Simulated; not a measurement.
## Si28H9: geometry relaxation (part 1 of 4)

Si28H9 (slab, 37 atoms in the cell), computed with DFT PBE, scalar-relativistic, plane waves, PAW.

The structure derives from an entry of the Crystallography Open Database. The run did not end well. The input holds or restrains some coordinates.

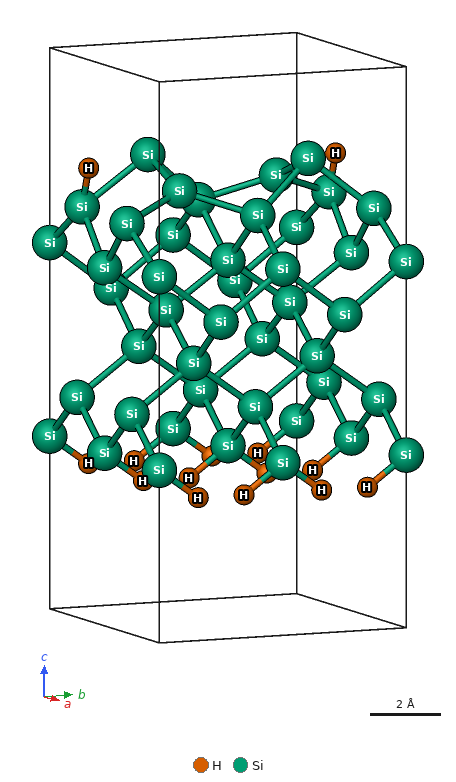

**Figure 1.** The structure as given in the input (ball-and-stick view of the cell of the calculation, with the vacuum cut short, seen slightly off an axis).

Input file:
```yaml
crystal:
  lattice:
    - [7.735290903, 0.0, 0.0]
    - [0.0, 7.735290903, 0.0]
    - [0.0, 0.0, 28.1648409779]
  atoms:
    - { symbol: H, position: [0.5, 0.3427227863, 0.3017947095] }
    - { symbol: H, position: [0.5, 0.6572772137, 0.3017947095] }
    - { symbol: H, position: [0.5, 0.8427227863, 0.3017947095] }
    - { symbol: H, position: [0.5, 0.1572772137, 0.3017947095] }
    - { symbol: H, position: [0.0, 0.6572772137, 0.3017947095] }
    - { symbol: H, position: [0.0, 0.3427227863, 0.3017947095] }
    - { symbol: H, position: [0.0, 0.1572772137, 0.3017947095] }
    - { symbol: H, position: [0.0, 0.8427227863, 0.3017947095] }
    - { symbol: Si, position: [0.5, 0.5, 0.3323408077] }
    - { symbol: Si, position: [0.5, 0.0, 0.3323408077] }
    - { symbol: Si, position: [0.0, 0.5, 0.3323408077] }
    - { symbol: Si, position: [0.0, 0.0, 0.3323408077] }
    - { symbol: Si, position: [0.75, 0.5, 0.3808913805] }
    - { symbol: Si, position: [0.75, 0.0, 0.3808913805] }
    - { symbol: Si, position: [0.25, 0.5, 0.3808913805] }
    - { symbol: Si, position: [0.25, 0.0, 0.3808913805] }
    - { symbol: Si, position: [0.75, 0.75, 0.4294419534] }
    - { symbol: Si, position: [0.75, 0.25, 0.4294419534] }
    - { symbol: Si, position: [0.25, 0.75, 0.4294419534] }
    - { symbol: Si, position: [0.25, 0.25, 0.4294419534] }
    - { symbol: Si, position: [0.0012546169, 0.75, 0.4804934132] }
    - { symbol: Si, position: [-0.0012546169, 0.25, 0.4804934132] }
    - { symbol: Si, position: [0.5012234057, 0.75, 0.4754864718] }
    - { symbol: Si, position: [0.4987765943, 0.25, 0.4754864718] }
    - { symbol: Si, position: [0.0, 0.0, 0.5309842648] }
    - { symbol: Si, position: [0.0, 0.5, 0.5309842648] }
    - { symbol: Si, position: [0.5, 0.0, 0.5226736509] }
    - { symbol: Si, position: [0.5, 0.5, 0.5226736509] }
    - { symbol: Si, position: [0.2623450137, 0.0147975628, 0.5766211841] }
    - { symbol: Si, position: [0.2623450137, 0.4852024372, 0.5766211841] }
    - { symbol: Si, position: [0.7376549863, -0.0147975628, 0.5766211841] }
    - { symbol: Si, position: [0.7376549863, 0.5147975628, 0.5766211841] }
    - { symbol: Si, position: [0.331995227, 0.25, 0.6291196057] }
    - { symbol: Si, position: [0.3793964585, 0.75, 0.6018149941] }
    - { symbol: Si, position: [0.6206035415, 0.25, 0.6018149941] }
    - { symbol: Si, position: [0.668004773, 0.75, 0.6291196057] }
    - { symbol: H, position: [0.3556958428, 0.0, 0.6198882381], spin: 1.0 }
basis:
  ecutwfc: 420
kpoints:
  mp_grid: { grid: [4, 4, 1] }
hamiltonian:
  xc: pbe
scf:
  occupations: { method: gaussian, width: 0.05 }
output:
  forces: true
  eigenvalues: true
  populations: true
  write_density: true
  write_potential: true
  elf: true
  volumetric_format: npy
magnetization:
  spin_polarized: true
relax:
  adjacent_minimum: "off"
  f_tol: 0.03
  max_steps: 70
  constraints:
    - { sites: [0, 1, 2, 3, 4, 5, 6, 7, 8, 9, 10, 11, 12, 13, 14, 15, 16, 17, 18, 19] }
efield:
  axis: 3
  dipole_correction: true
```

Hardware: 4 threads of AMD EPYC (Zen 3), 128 GiB of memory available, shared host.

Run as:
```bash
dft run input.yaml --threads 4 --pin off --max-ram 10240MiB --backend cpu --events-out ev --progress --plain --runs-dir out
```

The program's output:
```
Engine: dft, x86_64-unknown-linux-gnu
Pseudopotentials: kind: paw
Pseudopotential: H, paw, valence charge 1, recommended cutoff 420 eV (normal), H.paw
Pseudopotential: Si, paw, valence charge 4, recommended cutoff 420 eV (normal), Si.paw
Functional definition: PBE
  parameter kappa = 0.804
  parameter beta = 0.06672455060314922
  exchange = pbe_x(kappa = kappa, mu = beta*pi^2/3)
  correlation = pbe_c(beta = beta)
Crystal: 37 atoms, lattice volume = 1685.236 Å³
Basis set: ecut = 420 eV, 32851 PW (Γ), exchange–correlation on 108×108×384 points (8 copies of the dense FFT grid, shifted against one another)
Bands: 98, of which v1, the nominal top of the filled ones, is band 61 counted from 1 (60 counted from 0)
Symmetry: 1 space group operations
k-points: 10 of 16 (time reversal used)
Non-local potential: H, projectors of the file, l = 0: 2, l = 1: 1
Non-local potential: Si, projectors of the file, l = 0: 2, l = 1: 2, l = 2: 2
PAW form: soft (Blöchl's): semilocal exchange-correlation on the pseudo side does not see the compensation charge
PAW one-centre angular grid: H, 110 points (default); XC on 64 Gauss nodes
PAW one-centre angular grid: Si, 110 points (default); XC on 64 Gauss nodes
Initial density: superposition of atomic densities (neutral atoms: chi_scale 0, normalization atom)
Starting moments: Σ|m| = 1 μB on 1 of 37 sites
Initial wavefunctions: pseudopotential atomic-orbital guess
Functional: x = pbe(κ = 0.804, μ = 0.2195149727645171), c = pbe(β = 0.06672455060314922)
```

Cost: the PBE relaxation behind this (37 atoms in its input) was stopped at its time limit after 24 min of wall time on 4 threads of AMD EPYC 7R43 (Zen 3). The machine was shared with other jobs. The program was a development build.
